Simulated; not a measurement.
# ZrCu (Pm-3m): further runs

The runs below take ZrCu through band structure, elastic constants, with LDA, BLYP.

Everything below comes from runs of the program. Logs are shortened: lines on timing, memory, paths and dates and some standing lists are left out, and cuts for length are marked.

## (1) The structure

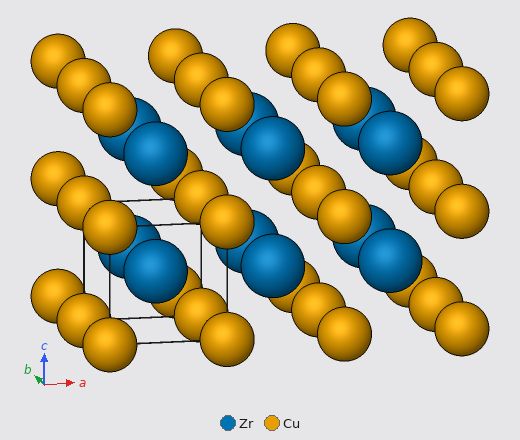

The structure, seen slightly off an axis (zirconium blue, copper amber).

The cell comes from a database or a generator and needn't be the stable form of this composition.

## (2) Band structure, LDA

Contents of input.yaml:

```yaml
crystal:
  lattice:
    - [3.25266425, 0.0, 0.0]
    - [0.0, 3.25266425, 0.0]
    - [0.0, 0.0, 3.25266425]
  atoms:
    - { symbol: Zr, position: [0.5, 0.5, 0.5] }
    - { symbol: Cu, position: [0.0, 0.0, 0.0] }
kpoints:
  mp_grid: { grid: [8, 8, 8] }
  band_path:
    path:
      - [0.0, 0.0, 0.0]
      - [0.0, 0.5, 0.0]
      - [0.5, 0.5, 0.0]
      - [0.0, 0.0, 0.0]
      - [0.5, 0.5, 0.5]
      - [0.0, 0.5, 0.0]
    npoints: 10
scf:
  occupations: { method: gaussian, width: 0.05 }
hamiltonian:
  xc: lda
  pseudopotentials: { kind: all_electron, lapw: { basis_error: 0.001 } }
output:
  forces: true
  stress: true
  eigenvalues: true
```

Potentials or basis: all-electron LAPW, scalar-relativistic.

Launch:

```sh
> dft run input.yaml --threads 1 --pin off --max-ram 3072MiB --backend cpu --events-out ev --progress --plain --runs-dir out
```

The program printed:

```text
Warning: RAYON_NUM_THREADS=1 ignored (pool sized by the plan → 1); use --threads N
LAPW: plane waves up to 7.699 Å⁻¹, error target 1.0e-3 eV per atom; small_component_spin mean_spin; Cu in spheres of 1.431 Å, 19 of its electrons in bands, Dirac shells []; Zr in spheres of 1.386 Å, 28 of its electrons in bands, Dirac shells [] (how accurate: hamiltonian.pseudopotentials.lapw.basis_error, Limitations)
Engine: dft, x86_64-unknown-linux-gnu
Pseudopotentials: kind: all_electron
Pseudopotential: Zr, LAPW, valence charge 28, lapw/all_electron/scalar/gaussian/Zr, Koelling and Harmon's equation, gaussian nucleus
Pseudopotential: Cu, LAPW, valence charge 19, lapw/all_electron/scalar/gaussian/Cu, Koelling and Harmon's equation, gaussian nucleus
Functional definition: SPW92
  exchange = slater_x
  correlation = pw_c
Crystal: 2 atoms, lattice volume = 34.413 Å³
Basis set: ecut = 225.8243154647181 eV, 251 PW (Γ), exchange–correlation at level 2
Bands: 29, of which v1, the nominal top of the filled ones, is band 24 counted from 1 (23 counted from 0)
Symmetry: 48 space group operations
Space group: Pm-3m (ITA 221), of the structure as read, at distance tolerance 3.3e-5 Å
k-points: 35 of 512
Non-local potential: Zr, projectors of the file, none
Non-local potential: Cu, projectors of the file, none
Initial density: superposition of atomic densities (chi_scale 0.1, normalization cell, long waves kept (reshape's long-wave potential 0.00 eV rms))
Initial wavefunctions: plane waves of lowest kinetic energy (no species holds an atomic orbital)
Functional: x = slater, c = lda
iter 1 solved again at ethr=6.10e-3 eV; its pass at ethr=1.00e-1 eV (dr2=2.87e0 eV) is discarded
SCF iter   1: F=—  HF=-142788.747291 eV  |F-HF|=—  |Δ(HF+E_count)|=         —  Δρ=7.18e-2  dr2=2.87e0  ethr=6.10e-3  ⟨swp⟩=2.0  Hψ=6314  notcnv=0
preconditioner: auto → Kerker (q_TF=auto, 2.874 Å⁻¹)  [metal: Δε(μ)=0.047 eV  Ē_g=12.833 eV  σ=0.050 eV  W_gap=0.48  n_scr=18 (ndim 8)  ℏωp=29.0 eV  f_vac=0.000  D(μ)=2.85/eV (n_scr^D=32)]
SCF iter   2: F=—  HF=-142805.834762 eV  |F-HF|=—  |Δ(HF+E_count)|=    1.71e1  Δρ=8.04e-2  dr2=4.24e0  ethr=6.10e-3  ⟨swp⟩=3.0  Hψ=3262  notcnv=0
SCF iter   3: F=—  HF=-142791.477508 eV  |F-HF|=—  |Δ(HF+E_count)|=    1.44e1  Δρ=5.51e-2  dr2=2.02e0  ethr=6.10e-3  ⟨swp⟩=2.0  Hψ=2905  notcnv=0
iter 4 solved again at ethr=2.03e-4 eV; its pass at ethr=4.31e-3 eV (dr2=9.53e-2 eV) is discarded
SCF iter   4: F=—  HF=-142786.012952 eV  |F-HF|=—  |Δ(HF+E_count)|=    5.46e0  Δρ=1.18e-2  dr2=9.52e-2  ethr=2.03e-4  ⟨swp⟩=2.0  Hψ=5017  notcnv=0
SCF iter   5: F=—  HF=-142786.054658 eV  |F-HF|=—  |Δ(HF+E_count)|=         —  Δρ=8.45e-3  dr2=4.87e-2  ethr=2.03e-4  ⟨swp⟩=2.0  Hψ=2988  notcnv=0
the basis was enlarged: its passes take 90.9 KiB over the memory plan, 1 of 1 planned eigensolver slots
SCF iter   6: F=—  HF=-142785.986753 eV  |F-HF|=—  |Δ(HF+E_count)|=   6.79e-2  Δρ=2.33e-3  dr2=3.04e-3  ethr=1.04e-4  ⟨swp⟩=2.0  Hψ=2808  notcnv=0
SCF iter   7: F=—  HF=-142785.987772 eV  |F-HF|=—  |Δ(HF+E_count)|=   1.02e-3  Δρ=1.93e-3  dr2=2.60e-3  ethr=6.46e-6  ⟨swp⟩=2.1  Hψ=3002  notcnv=0
SCF iter   8: F=—  HF=-142785.985660 eV  |F-HF|=—  |Δ(HF+E_count)|=   2.11e-3  Δρ=8.24e-4  dr2=4.65e-4  ethr=5.54e-6  ⟨swp⟩=2.0  Hψ=3000  notcnv=0
SCF iter   9: F=—  HF=-142785.985235 eV  |F-HF|=—  |Δ(HF+E_count)|=   4.25e-4  Δρ=1.53e-4  dr2=1.76e-5  ethr=9.90e-7  ⟨swp⟩=2.0  Hψ=3000  notcnv=0
SCF iter  10: F=—  HF=-142785.985229 eV  |F-HF|=—  |Δ(HF+E_count)|=   5.85e-6  Δρ=3.90e-5  dr2=7.69e-7  ethr=3.74e-8  ⟨swp⟩=2.0  Hψ=3000  notcnv=0
SCF iter  11: F=—  HF=-142785.985227 eV  |F-HF|=—  |Δ(HF+E_count)|=   1.26e-6  Δρ=1.62e-5  dr2=1.41e-7  ethr=1.64e-9  ⟨swp⟩=2.0  Hψ=3000  notcnv=0
SCF iter  12: F=-142785.985227 eV  HF=-142785.985227 eV  |F-HF|=2.59e-9  |Δ(HF+E_count)|=   1.20e-8  Δρ=4.60e-6  dr2=8.64e-9  ethr=3.00e-10  ⟨swp⟩=2.0  Hψ=3000  notcnv=0
SCF 1 converged in 12 iterations: F = -142785.985227 eV  dr2 = 8.64e-9
NSCF: frozen V_eff on 51 k-points
SCF converged after 12 iterations
Free energy (F): -142785.985227 eV
Harris-Foulkes:  -142785.985227 eV  (|F-HF|=2.59e-9)
Internal energy: -142785.979042 eV  (E = F + TS)
E sigma→0 (E₀):  -142785.982135 eV
Entropy (-TS):   -0.006186 eV (-3.093 meV/atom)
Fermi energy:    16.099597 eV
--- Per-component energies (eV) ---
  E_band       = -3743.695838
  E_kinetic    = 146724.077538
  E_xc         = -4772.360870
  E_electrostatic = -284737.695710  (all electrons and nuclei)
  E_smearing   = -0.006186  (= −TS)
  E_closure    = 0.000000  (closes the sum)
  E_atoms      = -142772.958540  (free atoms, spherical and without spin; not in F)
  Σ components = -142785.985227   (vs F -142785.985227, Δ=0.00e0)
  Basis errors (estimates in eV, not in F): energy 2.4e-4 per atom: plane waves 2.1e-4 (1.1e-4 summed), levels above the bands 0.0e0, relativity 4.8e-9, radial functions 2.9e-5, core shells 9.2e-7; eigenvalues (radial functions only) 1.4e-6; not estimated: angular momenta, meshes, grids; target (lapw.basis_error) 1.0e-3; muffin-tin radii Cu 1.431 Å, Zr 1.386 Å
--- Forces (eV/Å), atoms counted from 1 ---
  atom   1  Zr     0.00000000    -0.00000000     0.00000000
  atom   2  Cu    -0.00000000     0.00000000    -0.00000000
  max |Σ_I F_I| component: 1.44e-30 eV/Å
--- Stress (GPa, compression-positive) ---
       -7.011152       0.000000      -0.000000
        0.000000      -7.011152       0.000000
       -0.000000       0.000000      -7.011152
  P = ⅓ Tr σ = -7.0112 GPa (-70.112 kbar)
--- Band table (eV; the first three rows and the last of 35) ---
  k-point 0: bands = ["-294.9642", "-294.9642", "-294.9642", "-152.7797", "-152.7797", "-152.7797", "-152.7712", "-152.7712", "-96.0083", "-53.8181", "-53.8181", "-53.8181", "-32.5420", "-10.4043", "-10.4043", "-10.4043", "8.8573", "11.9522", "11.9522", "13.0275", "13.0275", "13.0275", "16.0294", "16.0294", "20.0962", "20.0962", "20.0962", "22.9570", "22.9570"]
  k-point 1: bands = ["-294.9642", "-294.9642", "-294.9642", "-152.7797", "-152.7797", "-152.7797", "-152.7712", "-152.7712", "-96.0083", "-53.8184", "-53.8180", "-53.8180", "-32.5359", "-10.4788", "-10.3984", "-10.3984", "9.1464", "12.0359", "12.0658", "13.0184", "13.0184", "13.0471", "15.9678", "16.0819", "19.3349", "19.3349", "20.0772", "22.0847", "23.9447"]
  k-point 2: bands = ["-294.9642", "-294.9642", "-294.9642", "-152.7797", "-152.7797", "-152.7797", "-152.7712", "-152.7712", "-96.0083", "-53.8194", "-53.8180", "-53.8180", "-32.5211", "-10.6545", "-10.3839", "-10.3839", "9.9535", "12.2559", "12.3212", "12.9998", "12.9998", "13.0948", "15.7998", "15.9051", "18.2130", "18.2130", "20.0303", "21.0291", "25.7630"]
  k-point 34: bands = ["-294.9642", "-294.9642", "-294.9642", "-152.7797", "-152.7797", "-152.7797", "-152.7712", "-152.7712", "-96.0080", "-53.8202", "-53.8202", "-53.8202", "-32.4213", "-10.7613", "-10.7613", "-10.7613", "12.7203", "12.7203", "12.7203", "13.4854", "13.4854", "13.6957", "13.6957", "13.6957", "18.5599", "21.4951", "21.4951", "23.2737", "23.2737"]
```

It took 25 s on 1 thread of Intel Xeon at 2.70GHz, shared host; peak memory 0.33 GiB.

What came out:

| Quantity | Value |
| --- | --- |
| Free energy | -142785.9852 eV |
| Pressure | -7.0 GPa |
| Band gap along the path | none (metal or under the smearing width) |

Levels at the corners of the path, in eV from the Fermi level:
```csv
point,band 20,band 21,band 22,band 23,band 24,band 25,band 26,band 27,band 28,band 29
Γ,-3.07,-3.07,-3.07,-0.07,-0.07,4.00,4.00,4.00,6.86,6.86
X,-3.12,-3.12,-2.94,-1.98,-0.60,1.04,1.04,3.86,5.70,10.31
M,-3.50,-2.63,-2.11,0.50,0.66,0.66,2.81,2.81,5.25,8.69
Γ,-3.07,-3.07,-3.07,-0.07,-0.07,4.00,4.00,4.00,6.86,6.86
R,-2.61,-2.61,-2.40,-2.40,-2.40,2.46,5.40,5.40,7.17,7.17
X,-3.12,-3.12,-2.94,-1.98,-0.60,1.04,1.04,3.86,5.70,10.31
```

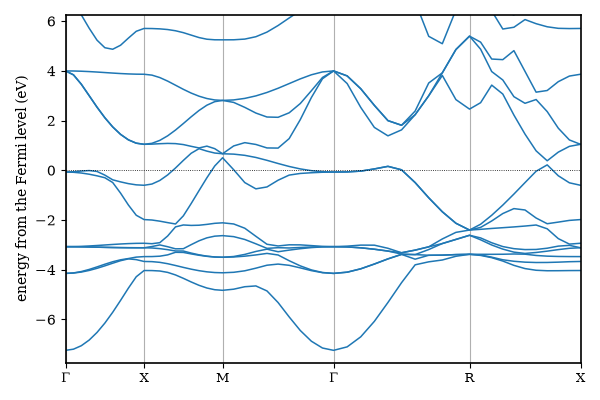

Bands along the path. Deeper bands lie below the picture.

(Continued in part 2 of 2.)
